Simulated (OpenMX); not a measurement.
**Energy of ScCd along an even scaling of the cell**

System: ScCd (Pm-3m, 2 atoms in the cell).
Method: Kohn-Sham DFT of a periodic cell, PBE, OpenMX 2013 PBE set, no spin polarisation (OpenMX 3.8.5).

The 7 runs differ only in the geometry, by an even scaling of the cell at fixed fractional positions. The structure derives from a Materials Project entry.

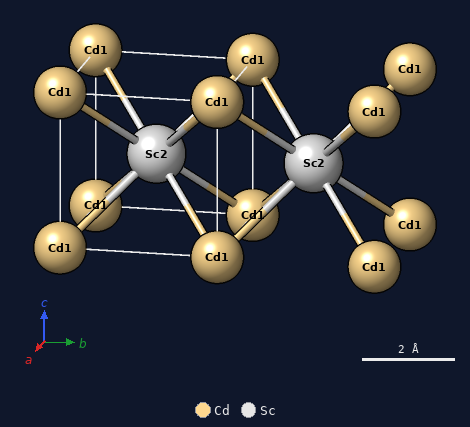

Figure 1. The structure of run 4 (ball-and-stick view of the cell of the calculation, repeated 1 × 2 × 1, seen slightly off an axis; atoms are numbered from 1 in the order of the input).

### Input of run 4
```
System.CurrrentDirectory             ./
System.Name                          ScCd
DATA.PATH                            ./DFT_DATA13
level.of.stdout                      1
level.of.fileout                     1
Species.Number                       2
<Definition.of.Atomic.Species
  Cd  Cd7.0-s3p2d2           Cd_PBE13
  Sc  Sc7.0-s3p2d2           Sc_PBE13
Definition.of.Atomic.Species>

Atoms.Number                         2
Atoms.SpeciesAndCoordinates.Unit     FRAC
<Atoms.SpeciesAndCoordinates
    1  Cd    0.0000000000    0.0000000000    0.0000000000   6.000  6.000
    2  Sc    0.5000000000    0.5000000000    0.5000000000   5.500  5.500
Atoms.SpeciesAndCoordinates>

Atoms.UnitVectors.Unit               Ang
<Atoms.UnitVectors
     3.5262555900    0.0000000000    0.0000000000
     0.0000000000    3.5262555900    0.0000000000
     0.0000000000    0.0000000000    3.5262555900
Atoms.UnitVectors>

scf.XcType                           GGA-PBE
scf.SpinPolarization                 off
scf.ElectronicTemperature            580.226
scf.energycutoff                     500.0
scf.maxIter                          100
scf.EigenvalueSolver                 band
scf.Kgrid                            9 9 9
scf.Mixing.Type                      rmm-diisk
scf.Init.Mixing.Weight               0.05
scf.Min.Mixing.Weight                0.001
scf.Max.Mixing.Weight                0.3
scf.Mixing.History                   25
scf.Mixing.StartPulay                8
scf.criterion                        1.0e-8
scf.stress.tensor                    on
MD.Type                              nomd
```

Command:
```bash
openmx ScCd.dat -nt 1 > ScCd.std
```

Run 5 has the same physical settings and fractional positions; its lattice vectors (Å) are:
```
   3.549609    0.000000    0.000000
   0.000000    3.549609    0.000000
   0.000000    0.000000    3.549609
```

### Results, with one run withheld

```csv
run,volume per atom (Å³),"free energy per atom, from the lowest run given (meV)"
1,20.608,28.65
2,21.047,14.34
3,21.485,4.91
4,21.924,0.00
5,22.362,?
6,22.801,1.51
7,23.239,7.33
```

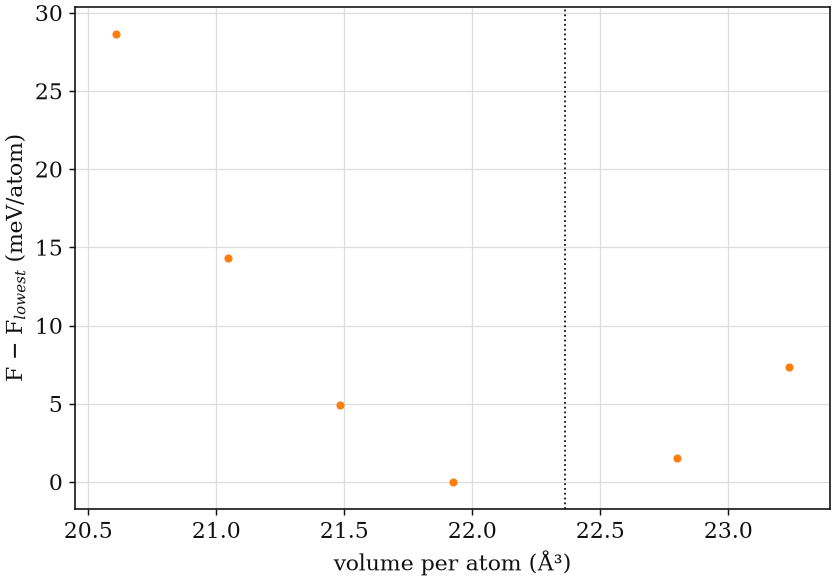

Figure 2. Free energy per atom of the runs given; the dotted line marks run 5.

What should run 5 give?

A cubic polynomial in V^(−2/3) (the Birch–Murnaghan form), fitted to the 6 runs given, misses them by at most 0.04 meV per atom. With x = V^(−2/3) − 0.12807 Å⁻², it reads F = 0.77792 + 2264.8 x + 6.6923e+05 x² + 8.3043e+05 x³ (meV per atom). At run 5 it gives −1.04 meV per atom, and the run itself gives −0.92. The fit has its minimum at 22.260 Å³ per atom, where V d²F/dV² gives 67.9 GPa: the bulk modulus at this level, since symmetry fixes the shape and the positions.

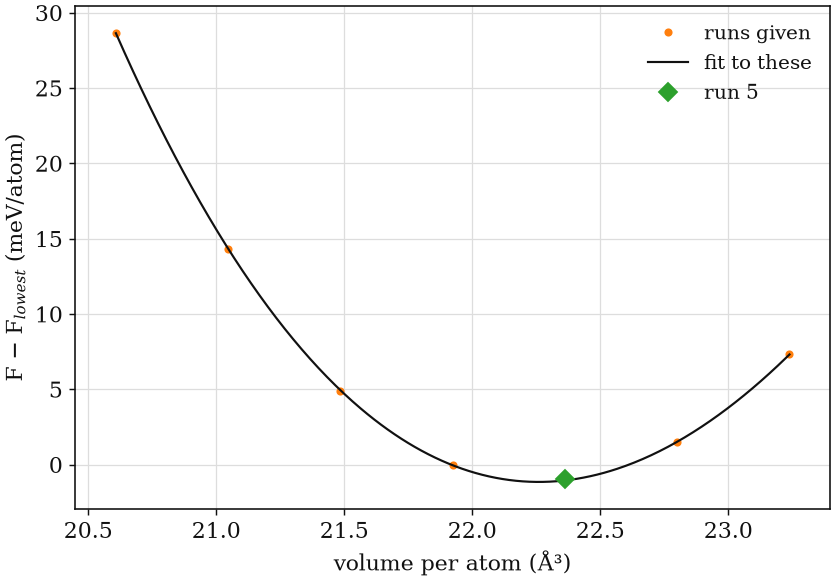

Figure 3. The fit and the withheld run.

### Some lines of the output (run 5)
```
[...]
  Cell_Volume =    301.813069319847 (Bohr^3)
        Total energy (Hartree) at MD = 1
   kloop=0
   kloop=1
   kloop=364
```

Notes: With a small basis of atomic orbitals these values can differ much from converged plane-wave results.

Run times: 7 timed runs behind this (PBE single point; inputs of 2 atoms) took 82 to 94 s of wall time each (median 90 s), on one thread of Arm Neoverse V1. The hosts were shared with other jobs.
